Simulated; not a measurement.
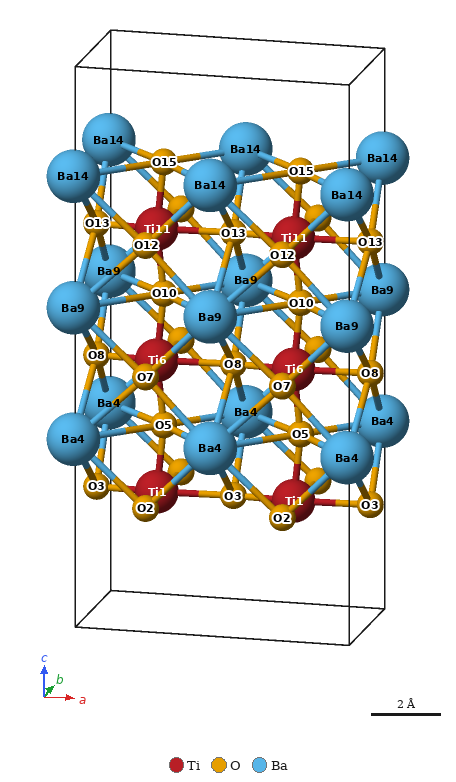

Figure 1. The input geometry (ball-and-stick view of the 2 × 1 repeat of the cell, with the vacuum cut short, seen slightly off an axis; atoms are numbered from 1 in the order of the input). An atom can appear more than once, as a periodic image.

Single-point calculation, with input and output: BaTiO3 (part 1 of 2)

System: BaTiO3 (slab, 15 atoms in the cell).
Method: DFT PBE, scalar-relativistic, plane waves, PAW, no spin polarisation.

The structure derives from an entry of the Crystallography Open Database. It belongs to a series of runs on one base structure; here: (1 0 0) slab cut from the bulk. Figures and captions count atoms from 1; the log counts them from 0 in places.

Log
```
Engine: dft, x86_64-unknown-linux-gnu
Pseudopotentials: kind: paw
Pseudopotential: Ti, paw, valence charge 12, recommended cutoff 420 eV (normal), Ti.paw
Pseudopotential: O, paw, valence charge 6, recommended cutoff 420 eV (normal), O.paw
Pseudopotential: Ba, paw, valence charge 10, recommended cutoff 420 eV (normal), Ba.paw
Functional definition: PBE
  parameter kappa = 0.804
  parameter beta = 0.06672455060314922
  exchange = pbe_x(kappa = kappa, mu = beta*pi^2/3)
  correlation = pbe_c(beta = beta)
Crystal: 15 atoms, lattice volume = 420.265 Å³
Basis set: ecut = 420 eV, 8195 PW (Γ), exchange–correlation on 60×60×360 points (8 copies of the dense FFT grid, shifted against one another)
Bands: 75, of which v1, the nominal top of the filled ones, is band 60 counted from 1 (59 counted from 0)
Symmetry: 2 space group operations
Space group: Cm (ITA 8), of the structure as read, at distance tolerance 7.5e-5 Å
k-points: 16 of 49 (time reversal used)
Non-local potential: Ti, projectors of the file, l = 0: 3, l = 1: 2, l = 2: 3, l = 3: 1
Non-local potential: O, projectors of the file, l = 0: 2, l = 1: 2, l = 2: 1
Non-local potential: Ba, projectors of the file, l = 0: 3, l = 1: 2, l = 2: 2, l = 3: 2
PAW form: soft (Blöchl's): semilocal exchange-correlation on the pseudo side does not see the compensation charge
PAW one-centre angular grid: Ti, 590 points (default); XC on 64 Gauss nodes
PAW one-centre angular grid: O, 110 points (default); XC on 64 Gauss nodes
PAW one-centre angular grid: Ba, 194 points (default); XC on 64 Gauss nodes
Initial density: superposition of atomic densities (neutral atoms: chi_scale 0, normalization atom), corrected by the library's trained network
Initial wavefunctions: pseudopotential atomic-orbital guess
Functional: x = pbe(κ = 0.804, μ = 0.2195149727645171), c = pbe(β = 0.06672455060314922)
SCF iter   1: F=—  HF=-30476.635308 eV  |F-HF|=—  |Δ(HF+E_count)|=         —  Δρ=1.45e-3  dr2=8.95e-3  ethr=1.77e-3  p=0.245 e·Å  D=1.05e-1 V/Å  ΔV_dip=-2.63 eV  dr2_dipole=7.87e-4  V_vac-E_F(+/−)=1.82/4.45 eV  ⟨swp⟩=9.2  Hψ=6093  notcnv=0
efield: sawtooth ramp at fractional position 0.9800 (placed from the atoms, in the widest stretch of the axis that holds none; the zero of the levels goes with the place), width 0.0400; the density the first Hamiltonian is built on has a dipole p = 0.245 e·Å; the dipole correction subtracts the counter field D = 1.05e-1 V/Å, which shifts the + side's vacuum level by -2.63 eV against the − side's; the planar-averaged density in the ramp window peaks in size at 5.4e-5 e/Å³
preconditioner: auto → Resta (q_TF=auto, 2.214 Å⁻¹)  ε∞=3.8  [insulator: Δε(μ)=1.495 eV  Ē_g=10.323 eV  σ=0.050 eV  W_gap=1.00  n_scr=84 (ndim 8)  ℏωp=17.2 eV  f_vac=0.482  D(μ)=0.00/eV (n_scr^D=0)  ε∞_Penn≈3.8  vacuum switching on, ρ_ref=7.7e-3 e/Å³]
SCF iter   2: F=—  HF=-30476.638258 eV  |F-HF|=—  |Δ(HF+E_count)|=   2.95e-3  Δρ=1.09e-3  dr2=4.28e-3  ethr=7.46e-6  p=0.244 e·Å  D=1.05e-1 V/Å  ΔV_dip=-2.62 eV  dr2_dipole=3.60e-4  V_vac-E_F(+/−)=1.74/4.37 eV  ⟨swp⟩=2.8  Hψ=2558  notcnv=0  defer=67
SCF iter   3: F=—  HF=-30476.638722 eV  |F-HF|=—  |Δ(HF+E_count)|=   4.64e-4  Δρ=5.66e-4  dr2=1.73e-3  ethr=3.56e-6  p=0.243 e·Å  D=1.05e-1 V/Å  ΔV_dip=-2.61 eV  dr2_dipole=2.09e-4  V_vac-E_F(+/−)=1.73/4.34 eV  ⟨swp⟩=2.0  Hψ=1747  notcnv=0  defer=67
SCF iter   4: F=—  HF=-30476.639122 eV  |F-HF|=—  |Δ(HF+E_count)|=   4.01e-4  Δρ=2.85e-4  dr2=3.54e-4  ethr=1.44e-6  p=0.240 e·Å  D=1.03e-1 V/Å  ΔV_dip=-2.58 eV  dr2_dipole=3.22e-7  V_vac-E_F(+/−)=1.71/4.29 eV  ⟨swp⟩=2.1  Hψ=1558  notcnv=0  defer=67
SCF iter   5: F=—  HF=-30476.639168 eV  |F-HF|=—  |Δ(HF+E_count)|=   4.54e-5  Δρ=1.11e-4  dr2=6.75e-5  ethr=2.95e-7  p=0.240 e·Å  D=1.03e-1 V/Å  ΔV_dip=-2.58 eV  dr2_dipole=1.22e-6  V_vac-E_F(+/−)=1.69/4.27 eV  ⟨swp⟩=2.0  Hψ=1758  notcnv=0  defer=67
SCF iter   6: F=—  HF=-30476.639613 eV  |F-HF|=—  |Δ(HF+E_count)|=   4.46e-4  Δρ=7.54e-5  dr2=2.62e-5  ethr=5.62e-8  p=0.241 e·Å  D=1.04e-1 V/Å  ΔV_dip=-2.58 eV  dr2_dipole=6.95e-8  V_vac-E_F(+/−)=1.68/4.27 eV  ⟨swp⟩=2.0  Hψ=2118  notcnv=0  defer=83
SCF iter   7: F=—  HF=-30476.639613 eV  |F-HF|=—  |Δ(HF+E_count)|=   8.45e-8  Δρ=2.39e-5  dr2=2.76e-6  ethr=2.18e-8  p=0.241 e·Å  D=1.04e-1 V/Å  ΔV_dip=-2.59 eV  dr2_dipole=3.10e-7  V_vac-E_F(+/−)=1.68/4.26 eV  ⟨swp⟩=2.0  Hψ=1719  notcnv=0  defer=83
SCF iter   8: F=—  HF=-30476.639614 eV  |F-HF|=—  |Δ(HF+E_count)|=   2.23e-7  Δρ=1.13e-5  dr2=6.74e-7  ethr=2.30e-9  p=0.241 e·Å  D=1.04e-1 V/Å  ΔV_dip=-2.58 eV  dr2_dipole=7.43e-9  V_vac-E_F(+/−)=1.68/4.26 eV  ⟨swp⟩=2.0  Hψ=1788  notcnv=0  defer=83
SCF iter   9: F=—  HF=-30476.639614 eV  |F-HF|=—  |Δ(HF+E_count)|=   2.82e-7  Δρ=5.70e-6  dr2=1.32e-7  ethr=5.62e-10  p=0.240 e·Å  D=1.04e-1 V/Å  ΔV_dip=-2.58 eV  dr2_dipole=8.78e-11  V_vac-E_F(+/−)=1.68/4.26 eV  ⟨swp⟩=2.0  Hψ=1830  notcnv=0  defer=83
SCF iter  10: F=-30476.639614 eV  HF=-30476.639614 eV  |F-HF|=2.32e-9  |Δ(HF+E_count)|=   2.94e-8  Δρ=1.84e-6  dr2=1.17e-8  ethr=8.33e-11  p=0.240 e·Å  D=1.04e-1 V/Å  ΔV_dip=-2.58 eV  dr2_dipole=8.45e-12  V_vac-E_F(+/−)=1.68/4.26 eV  ⟨swp⟩=19.8  Hψ=10315  notcnv=0
SCF 1 converged in 10 iterations: F = -30476.639614 eV  dr2 = 1.17e-8
  greatest PAW one-centre occupation: 0.999 electrons in one spin orbital (limit 2), on the Ti atom at site 10 (counted from 0), in its partial waves of l = 0
```

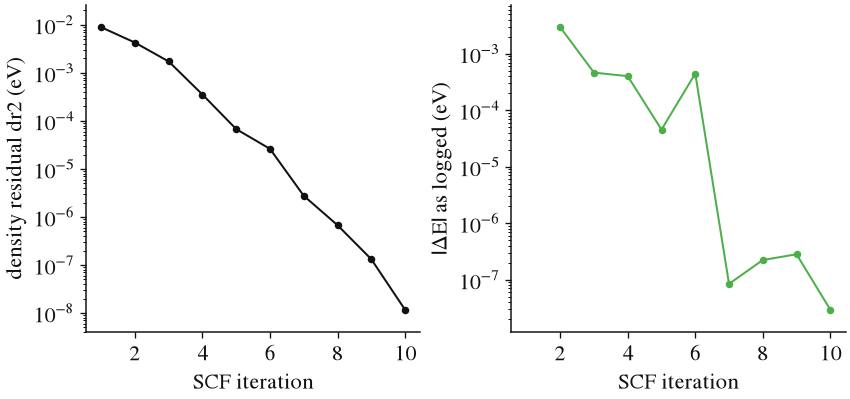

Figure 2. Convergence of the self-consistent field: density residual dr2 and size of the energy change against the SCF iteration. The residual falls at every step.

```
WARN: The output density's exchange-correlation potential varies sharply where the density is thin. Do not read a vacuum level from v_tot or v_xc, or from such a field of the output density. On a cell that repeats whose density bears no net charge and no dipole along the vacuum's axis use v_es (v_loc + v_h of the components); under efield.dipole_correction with no amplitude use v_es + v_field, which holds any external_charges[].barrier, or the levels of the report's work_function block, which leave it out; under a non-zero efield.amplitude the vacuum is tilted and has no level; on a cell that repeats and bears such a dipole with no correction it is tilted too, and efield.dipole_correction with no amplitude gives each side of its ramp a level where efield: is served; in a cell that repeats whose density bears a net charge (total_charge, or a fill off its count) it is curved and has none; of a slab under crystal.periodic whose density bears no net charge use v_es, which has a level on each side, short of where the two are joined; of another it falls or rises all the way out and has none; of a slab beside external_charges read slab_vacuum_level instead, which it has where they leave it neutral. The grid or the basis barely resolves most such structure, and the values can differ between equally converged runs; as a rule a tighter scf.convergence.dr2_threshold does not remove it. Where the density itself ripples (under the LDA too) a higher basis.ecutwfc lessens it. The files hold the spikes' plane waves up to the density's cutoff. Files: v_tot_of_output_density and the like, and their columns of v_z.tsv (output.write_potential); v_xc_of_output_density and the like, and their columns of v_comp_z.tsv (output.write_potential_components). Measured: with its Gaussian average of σ = 0.25 Å subtracted twice, the exchange-correlation potential is over 0.1 eV at 91 of the grid points where the equally averaged density (valence and model cores) is under 1e-3 e/Å³, and 0.176 eV at the most among them, at an averaged density of 1.2e-7 e/Å³. The input density's (outcome.potential() and, of a run that writes arrays, v_tot and v_xc) is over 0.1 eV, so measured, at 3 points of its own thin density, 0.103 eV at the most. See output.write_potential in the manual, Limitations
SCF converged after 10 iterations
Free energy (F): -30476.639614 eV
Harris-Foulkes:  -30476.639614 eV  (|F-HF|=2.32e-9)
Internal energy: -30476.639614 eV  (E = F + TS)
E sigma→0 (E₀):  -30476.639614 eV
Fermi energy:    3.725786 eV
Dipole field:    D = 0.103529 V/Å  (p = 0.240449 e·Å, saw-weighted, corrected)
Work function:   Φ+ = 1.6799 eV   Φ− = 4.2610 eV
Levels:          The Fermi level and band energies are counted from a zero that moves with the ramp; work functions are not
--- Per-component energies (eV) ---
  E_band       = -1365.347510
  E_kinetic    = 2894.776508
  E_local      = -95708.448388  (includes V_loc(G=0)·N_el)
  E_nonlocal   = 612.213589
  E_hartree    = 46695.396892
  E_xc         = -1468.352687
  E_vxc        = -1629.932971  (∫ρ·V_xc dr)
  E_paw        = -20233.352769  (= ΣΔE_a)
  E_vpaw       = -927.256191  (= ΣTr[D̂ρ^β])
  E_aug_tail   = 0.022158  (compensation charges beyond the density's cutoff)
  E_efield     = 0.012447  (sawtooth field / dipole correction)
  E_vefield    = 2.492431  (∫n·V_field dr)
  E_ewald      = 36731.092636
  E_smearing   = -0.000000  (= −TS)
  E_closure    = 0.000000  (closes the sum)
  Σ components = -30476.639614   (vs F -30476.639614, Δ=0.00e0)
--- Forces (eV/Å), atoms counted from 1 ---
  atom   1  Ti    -0.63237982    -0.62688392     2.27424380
  atom   2  O      0.04790913     0.72573377    -0.45805243
  atom   3  O      0.72612430     0.04157268    -0.45805243
  atom   4  Ba     0.02366648     0.02346080    -0.79159091
  atom   5  O     -0.12693447    -0.12583131    -0.72698293
  atom   6  Ti    -0.03666452    -0.03634588     0.13158556
  atom   7  O     -0.00789457     0.01664167     0.05340963
  atom   8  O      0.01657213    -0.00803953     0.05340963
  atom   9  Ba    -0.00547109    -0.00542354    -0.14135829
  atom  10  O      0.01568821     0.01555187    -0.18695553
  atom  11  Ti     0.22445224     0.22250157     0.93144766
  atom  12  O      0.04877122    -0.25441562     0.16324778
  atom  13  O     -0.25398022     0.05099004     0.16324778
  atom  14  Ba    -0.09599322    -0.09515896    -0.62284215
  atom  15  O      0.05611388     0.05562620    -0.38471796
  max |Σ_I F_I| component: 3.92e-5 eV/Å
--- Stress (GPa, compression-positive) ---
       -2.489654       0.044127      -0.190025
        0.044127      -2.490424      -0.188373
       -0.190025      -0.188373      -1.539987
  P = ⅓ Tr σ = -2.1734 GPa (-21.734 kbar)
--- Band table (eV; the first three rows and the last of 16) ---
  k-point 0: bands = ["-53.9695", "-53.9446", "-53.8629", "-30.3570", "-30.2346", "-30.2326", "-30.1914", "-30.1908", "-30.1807", "-30.1552", "-30.1344", "-30.0535", "-23.6392", "-22.4568", "-22.1609", "-14.5867", "-14.4134", "-13.8735", "-13.8703", "-13.7287", "-13.5863", "-13.4592", "-13.0920", "-12.8529", "-8.8829", "-8.6075", "-8.5991", "-7.6237", "-7.6142", "-7.5369", "-7.3483", "-7.3387", "-7.1572", "-1.1441", "-0.4058", "-0.2402", "-0.1893", "0.0047", "0.0328", "0.2049", "0.2944", "0.4410", "0.5044", "0.5531", "0.6671", "0.7661", "0.8779", "0.8814", "1.0586", "1.0712", "1.1725", "1.1996", "1.3916", "1.4516", "1.5590", "1.6882", "1.8535", "1.8884", "1.9730", "2.0752", "4.5563", "4.7554", "4.9239", "5.0822", "5.0868", "5.3355", "5.4378", "5.5357", "5.8004", "6.0239", "6.1066", "6.3754", "6.6316", "6.7868", "6.8407"]
```

Run time: the PBE single point behind this (15 atoms in its input) took 25 s on 2 threads of Intel Xeon 6975P-C (Granite Rapids), with a peak memory of 0.93 GiB. Command: `dft run input.yaml --threads 2 --pin off --max-ram 5120MiB --backend cpu --events-out ev --progress --plain --runs-dir out`. The host was shared, so the time is rough. The program was a development build.
